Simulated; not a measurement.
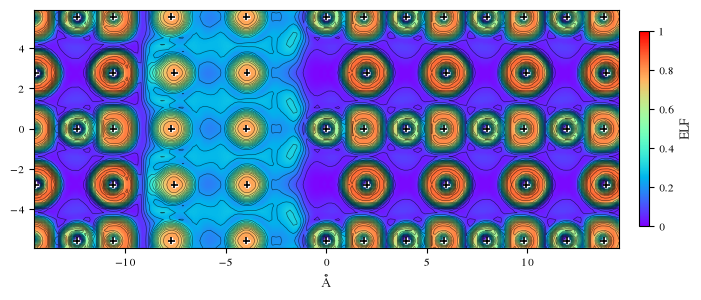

The electron localisation function on a plane through atoms (crosses mark nuclei in the plane).

All numbers below come from DFT PBE, scalar-relativistic, plane waves, PAW.

Candidates:
A. Sr5Ti5Rh8O15 (interface cell), a = 3.94 Å, b = 3.94 Å, c = 28.38 Å, α = 90.00°, β = 90.00°, γ = 90.00°. Computed pressure about −2 GPa in this cell; computed without spin polarisation.
B. ZnO, a = 5.29 Å, b = 6.56 Å, c = 6.56 Å, α = 120.00°, β = 90.00°, γ = 90.00°. Space group P6₃mc; a cell that goes back to a database of computed crystals (as listed there, or changed since), not necessarily the ambient phase.
C. Nb, a = 3.31 Å, b = 3.31 Å, c = 3.31 Å, α = 90.00°, β = 90.00°, γ = 90.00°. Space group Im-3m; a cell that goes back to a database of computed crystals (as listed there, or changed since), not necessarily the ambient phase; computed without spin polarisation.

Which system is this?

Candidate A: Sr5Ti5Rh8O15 on the (11̄0) plane of the calculation cell, which holds Ti, Sr, O and Rh. Ti–O (1.83 Å): the ELF peaks at about 0.80 in the valence shell of O, 0.5 Å from its nucleus, and is about 0.30 at the midpoint; no shared electron pair shows on this line.

Wall-clock times: PBE single point (16 atoms), 15 s on 4 threads; PBE cell relaxation (2 runs), 2.8 s to 34 min each on 8 threads. They ran on AMD EPYC (Zen 3) or Intel Xeon at 2.7 GHz. This isn't a like-for-like benchmark. The hosts were shared, so the times are rough. The program was a development build.
